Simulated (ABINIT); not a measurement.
# In2O3 (R-3c) in ABINIT: band structure with PBEsol

Aim: the band structure of In2O3 with PBEsol.

Program: ABINIT 10.8.3 (patched build). These are calculated values, not measurements. Logs are shortened: lines on timing, memory, paths and dates and some standing lists are left out, and cuts for length are marked. The log counts tension as positive stress, the text compression.

**Experimental background.**

From “Fabrication and performance enhancement of an In2O3/BiVO4 heterojunction for N-butanol gas sensing applications”, 2024, pmc:11650617, for a powder of In2O3: band gap 3.08 eV (optical).

The results are compared with them further down.

## Step 1: The structure

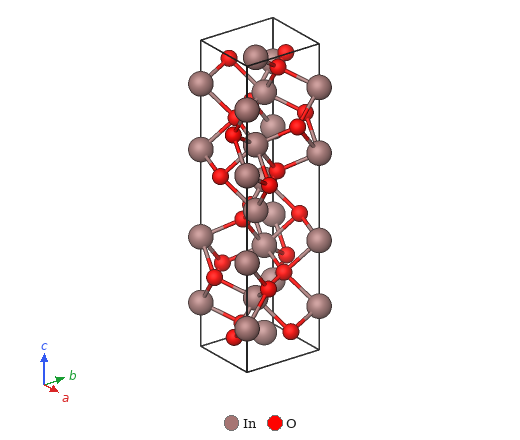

The structure, seen slightly off an axis (indium brown, oxygen red).

## Step 2: Band structure, PBEsol

run.abi

```
# Datasets: ground state, then fixed potential
ndtset 2

# Pseudopotentials
pp_dirpath "./"
pseudos "In.GGA_PBE-JTH.xml, O.GGA_PBE-JTH.xml"

# Structure
acell 3*1.0 Angstrom
rprim
     2.7435000000     1.5839604635     4.8366666667
    -2.7435000000     1.5839604635     4.8366666667
     0.0000000000    -3.1679209270     4.8366666667
ntypat 2
znucl 49 8
natom 10
typat 1 1 1 1 2 2 2 2 2 2
xred
     0.8573100000     0.8573100000     0.8573100000
     0.6426900000     0.6426900000     0.6426900000
     0.1426900000     0.1426900000     0.1426900000
     0.3573100000     0.3573100000     0.3573100000
     0.0480000000     0.7500000000     0.4520000000
     0.7500000000     0.4520000000     0.0480000000
     0.4520000000     0.0480000000     0.7500000000
     0.9520000000     0.2500000000     0.5480000000
     0.2500000000     0.5480000000     0.9520000000
     0.5480000000     0.9520000000     0.2500000000

# Plane-wave basis
ecut 625.861884 eV
pawecutdg 45.0
pawxcdev 0

# Exchange and correlation
ixc -116133

# Bands and occupations
occopt 3
tsmear 0.00183747

# SCF cycle
nstep 100

# Output
iomode 3
prtwf 0
prteig 0
prtebands 0
enunit 1
prtden1 1

# Dataset 1
kptopt1 1
ngkpt1 5 5 5
nshiftk1 1
shiftk1 0.0 0.0 0.0
nband1 53
tolvrs1 1.0e-9

# Dataset 2: bands along G-L-B1
iscf2 -2
getden2 1
nband2 59
nbdbuf2 4
tolwfr2 1.0e-11
kptopt2 -2
ndivsm2 6
prteig2 1
kptbounds2
     0.0000000000     0.0000000000     0.0000000000
     0.5000000000     0.0000000000     0.0000000000
     0.5000000000     0.2381665116    -0.2381665116
```

Potentials or basis: JTH PAW PBE v2.0.

On the command line:

```
$ abinit run.abi > log 2>&1
```

run.abo:

```text
.Version 10.8.3 of ABINIT
 DATASET    1 : space group R-3 c (#167); Bravais hR (rhombohedral)
================================================================================
 Values of the parameters that define the memory need for DATASET  1.
     intxc =       0    ionmov =       0      iscf =      17    lmnmax =      18
     lnmax =       6     mgfft =      48  mpssoang =       3    mqgrid =    3001
     natom =      10  nloc_mem =       2    nspden =       1   nspinor =       1
    nsppol =       1      nsym =      12    n1xccc =       1    ntypat =       2
    occopt =       3   xclevel =       2
       mpw =        4496          nfft =      110592          nkpt =          19
 PAW method is used; the additional fine FFT grid is defined by:
   mgfftf=        72    nfftf =    373248
================================================================================
================================================================================

 DATASET    2 : space group R-3 c (#167); Bravais hR (rhombohedral)
================================================================================
 Values of the parameters that define the memory need for DATASET  2.
     intxc =       0    ionmov =       0      iscf =      -2    lmnmax =      18
     lnmax =       6     mgfft =      48  mpssoang =       3    mqgrid =    3001
     natom =      10  nloc_mem =       2    nspden =       1   nspinor =       1
    nsppol =       1      nsym =      12    n1xccc =       1    ntypat =       2
    occopt =       3   xclevel =       2
       mpw =        4496          nfft =      110592          nkpt =          15
 PAW method is used; the additional fine FFT grid is defined by:
   mgfftf=        72    nfftf =    373248
================================================================================
================================================================================

--------------------------------------------------------------------------------
------------- Echo of variables that govern the present computation ------------
--------------------------------------------------------------------------------
 -outvars: echo values of preprocessed input variables --------
            acell      1.8897261259E+00  1.8897261259E+00  1.8897261259E+00 Bohr
              amu      1.14820000E+02  1.59994000E+01
             ecut      2.30000000E+01 Hartree
           enunit           1
           getden1          0
           getden2          1
             iscf1         17
             iscf2         -2
[... 744 lines left out ...]
  13.40973   13.40973   13.43274   13.72313   14.13282   14.13282   14.70318   15.02840
  15.02840   16.44878   16.45100
 kpt#   2, nband= 59, wtk=  1.00000, kpt=  0.0625  0.0000  0.0000 (reduced coord)
 -13.27309  -12.36193  -12.36100  -12.15762  -12.15035  -12.05821   -7.94508   -7.94392
  -7.79479   -7.79018   -7.77461   -7.66122   -7.62519   -7.62033   -7.57978   -7.57697
  -7.52460   -7.52071   -7.40126   -7.39788   -7.39559   -7.38982   -7.09659   -7.09045
  -6.37819   -6.36443   -1.40165   -1.04604    0.14256    0.26864    0.90061    1.33969
   1.55749    1.72261    1.89088    3.38508    3.51989    3.76126    3.89509    3.92444
   4.06818    4.11683    4.25673    4.28582    5.68058    9.84682   10.49942   11.55455
  13.02984   13.37003   13.63654   13.69688   14.25196   14.31294   14.69279   15.02073
[... 104 lines left out ...]
  -6.57728   -6.57728   -0.39671   -0.39671    0.00731    0.00731    1.31299    1.31299
   1.66339    1.66339    2.58924    2.58924    3.00065    3.00065    3.52644    3.52644
   4.04689    4.04689    4.18824    4.18824    9.70054    9.70054   10.18368   10.18368
  11.93936   11.93936   13.56270   13.56270   14.67556   14.67556   15.15561   15.15561
  16.66714   16.66835   17.08704
 kpt#  15, nband= 59, wtk=  1.00000, kpt=  0.5000  0.2382 -0.2382 (reduced coord)
 -12.66986  -12.66986  -12.35315  -12.35315  -12.15284  -12.15284   -7.88780   -7.88780
  -7.79564   -7.79564   -7.75184   -7.75184   -7.72081   -7.72081   -7.54237   -7.54237
  -7.49924   -7.49924   -7.39503   -7.39503   -7.35448   -7.35448   -7.24703   -7.24703
  -6.52338   -6.52338   -0.40460   -0.40460    0.10754    0.10754    1.22356    1.22356
   1.72455    1.72455    2.54861    2.54861    2.97562    2.97562    3.52847    3.52847
   3.98063    3.98063    4.17720    4.17720    9.85324    9.85324   10.18407   10.18407
  11.90915   11.90915   13.48357   13.48357   14.72424   14.72424   15.36908   15.36908
  16.62783   16.68968   16.85441

== END DATASET(S) ==============================================================
================================================================================

 -outvars: echo values of variables after computation  --------
            acell      1.8897261259E+00  1.8897261259E+00  1.8897261259E+00 Bohr
           etotal1    -3.2886179429E+02
            fcart1    -6.3002725070E-20  3.2547192713E-19 -9.3930070520E-04
                      -2.1888983978E-19  8.8820282812E-20  9.3930070520E-04
                       5.6830565203E-20  8.8820282812E-20  9.3930070520E-04
                       4.5417492179E-20 -1.6931152382E-19 -9.3930070520E-04
                      -1.4679956753E-03 -2.5426430950E-03 -1.9921602728E-20
                      -1.4679956753E-03  2.5426430950E-03 -1.0482146975E-19
                       2.9359913506E-03 -9.0209594130E-21  4.3343465131E-20
                       1.4679956753E-03  2.5426430950E-03  8.4973732889E-20
                       1.4679956753E-03 -2.5426430950E-03  6.1453382658E-20
                      -2.9359913506E-03 -7.1470284471E-20  2.1708665972E-20
            rprim      2.7435000000E+00  1.5839604635E+00  4.8366666667E+00
                      -2.7435000000E+00  1.5839604635E+00  4.8366666667E+00
                       0.0000000000E+00 -3.1679209270E+00  4.8366666667E+00
           strten1    -6.5133880867E-05 -6.5133880435E-05 -3.5167462997E-05
                       0.0000000000E+00  0.0000000000E+00  0.0000000000E+00
           xangst     -1.3056533658E-16 -7.4681224912E-18  1.2439568100E+01
                       6.0977539071E-17 -1.1082578078E-16  9.3254319001E+00
                      -2.8289131024E-17 -2.1708874017E-17  2.0704319000E+00
                      -1.3064391925E-17 -7.4681224912E-18  5.1845681000E+00
                      -1.9259370000E+00 -1.6789980913E-01  6.0458333334E+00
                       8.1756300000E-01  1.7518602726E+00  6.0458333334E+00
                       1.1083740000E+00 -1.5839604635E+00  6.0458333334E+00
                       1.9259370000E+00  1.6789980913E-01  8.4641666667E+00
                      -8.1756300000E-01 -1.7518602726E+00  8.4641666667E+00
                      -1.1083740000E+00  1.5839604635E+00  8.4641666667E+00
             xred      8.5731000000E-01  8.5731000000E-01  8.5731000000E-01
                       6.4269000000E-01  6.4269000000E-01  6.4269000000E-01
                       1.4269000000E-01  1.4269000000E-01  1.4269000000E-01
                       3.5731000000E-01  3.5731000000E-01  3.5731000000E-01
                       4.8000000000E-02  7.5000000000E-01  4.5200000000E-01
                       7.5000000000E-01  4.5200000000E-01  4.8000000000E-02
                       4.5200000000E-01  4.8000000000E-02  7.5000000000E-01
                       9.5200000000E-01  2.5000000000E-01  5.4800000000E-01
                       2.5000000000E-01  5.4800000000E-01  9.5200000000E-01
                       5.4800000000E-01  9.5200000000E-01  2.5000000000E-01
 Calculation completed.
```

Wall time 7.6 min (1 thread of Arm Neoverse V1, shared host); peak memory 0.31 GiB.

What came out:

| Quantity | Value |
| --- | --- |
| Free energy | -8948.7853 eV |
| Pressure | 1.6 GPa |
| Largest force | 0.151 eV/Å |
| Band gap on the k mesh | 1.18 eV, indirect (least direct gap 1.21 eV) |
| Band gap along the path | 1.18 eV, indirect (least direct gap 1.21 eV) |
| Valence electrons inside the program's atomic spheres | In 11.25; O 4.52 |

Forces on the atoms (eV/Å):
```
In   0.000  0.000 -0.048
In   0.000  0.000  0.048
In   0.000  0.000  0.048
In   0.000  0.000 -0.048
O   -0.075 -0.131  0.000
O   -0.075  0.131  0.000
O    0.151  0.000  0.000
O    0.075  0.131  0.000
O    0.075 -0.131  0.000
O   -0.151  0.000  0.000
```

Stress tensor (GPa, compression positive):
```
1.92 0.00 0.00
0.00 1.92 0.00
0.00 0.00 1.03
```

Levels at the corners of the path, in eV from the valence-band top:
```csv
point,band 41,band 42,band 43,band 44,band 45,band 46,band 47,band 48
Γ,-0.28,-0.28,-0.03,-0.03,1.18,5.46,6.19,7.26
L,-0.77,-0.77,-0.07,-0.07,4.90,4.90,5.81,5.81
B1,-0.35,-0.35,-0.15,-0.15,5.52,5.52,5.85,5.85
```

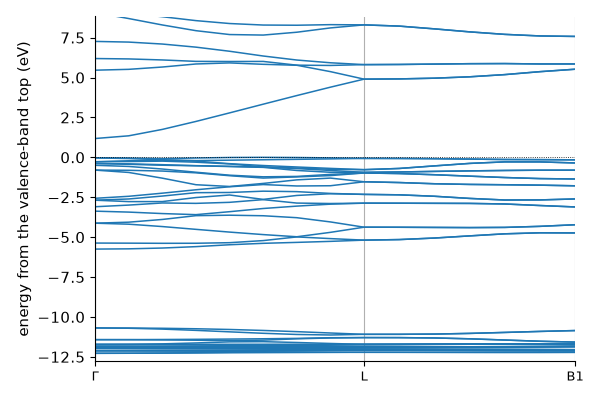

Bands along the path. Deeper bands lie below the picture.

Caveat: the PAW data sets were made with another functional, which shifts forces and pressure a little; spin-orbit coupling is left out, which moves the levels of the heavy elements.

## Step 3: Against experiment

Step 2. A measured gap of In2O3 is 3.08 eV (optical; powder; “Fabrication and performance enhancement of an In2O3/BiVO4 heterojunction for N-butanol gas sensing applications”, 2024, pmc:11650617); the calculated 1.18 eV misses it by -1.90 eV. So large a miss can be the level of theory's own, or it may mean another phase, state or a wrong row. Spin-orbit coupling on In is left out. The value is that of PBEsol, without temperature or zero-point motion. Semilocal functionals fall short of measured gaps as a rule.
